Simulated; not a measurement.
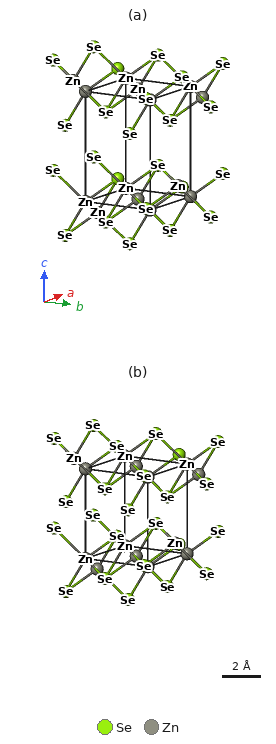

The structure of crystalline ZnSe (set up in P4/nmm) before (top) and after (bottom) a relaxation, at one scale.

A ball-and-stick model of the cell of the calculation, seen from a free direction.

The run lets cell and atoms move.

All numbers below come from an electronic-structure code, Kohn-Sham DFT of a periodic cell, LDA, built-in PAW.

Input file:
```yaml
crystal:
  lattice:
    - [4.107702, 0.0, 0.0]
    - [0.0, 4.107702, 0.0]
    - [0.0, 0.0, 6.07035]
  atoms:
    - { symbol: Se, position: [0.5, 0.0, 0.75372] }
    - { symbol: Se, position: [0.0, 0.5, 0.24628] }
    - { symbol: Zn, position: [0.5, 0.5, 0.0] }
    - { symbol: Zn, position: [0.0, 0.0, 0.0] }
hamiltonian:
  xc: lda
  pseudopotentials: { kind: paw }
kpoints:
  mp_grid: { grid: [5, 5, 4] }
scf:
  occupations: { method: fermi_dirac, width: 0.05 }
output:
  forces: true
  stress: true
  eigenvalues: true
relax:
  f_tol: 0.01
  max_steps: 40
  cell: { stress_tol: 0.05, p_target: 2.0 }
```

Command:
```bash
dft run input.yaml --threads 2 --pin off --max-ram 5632MiB --backend cpu --events-out ev --progress --plain --runs-dir out
```

Describe what moved and what it gained.

Answer. The largest moves relative to the cell, 0.24 Å, are those of Se atoms. Zn stays in place. The volume changes by −23.7 %, with a = b 4.108 → 3.974 Å (−3.3 %), c 6.070 → 4.948 Å (−18.5 %). Near-neighbour distances that change, for instance: Se–Zn 2.540 → 2.464 Å. The space group stays P4/nmm (No. 129). The energy falls by 43.8 meV per atom in 6 accepted moves (7 points after the start). With the target pressure of 2 GPa, the enthalpy E + pV changes by −120 meV per atom. Largest force component: 0.63 eV/Å at the start, 0.0086 eV/Å at the end. Pressure: −4.68 GPa at the start and 1.99 GPa at the end. The SCF was repeated once at an unchanged geometry on a basis and grid sized afresh for the cell, which shifted the energy by 0.9 meV per atom at most. Cost: 17 s on 2 threads of Arm Neoverse V2, on a shared host, peak memory 0.39 GiB.

Limits of the set-up: without a dispersion correction the spacing of layers or molecules that only dispersion holds together is unreliable.
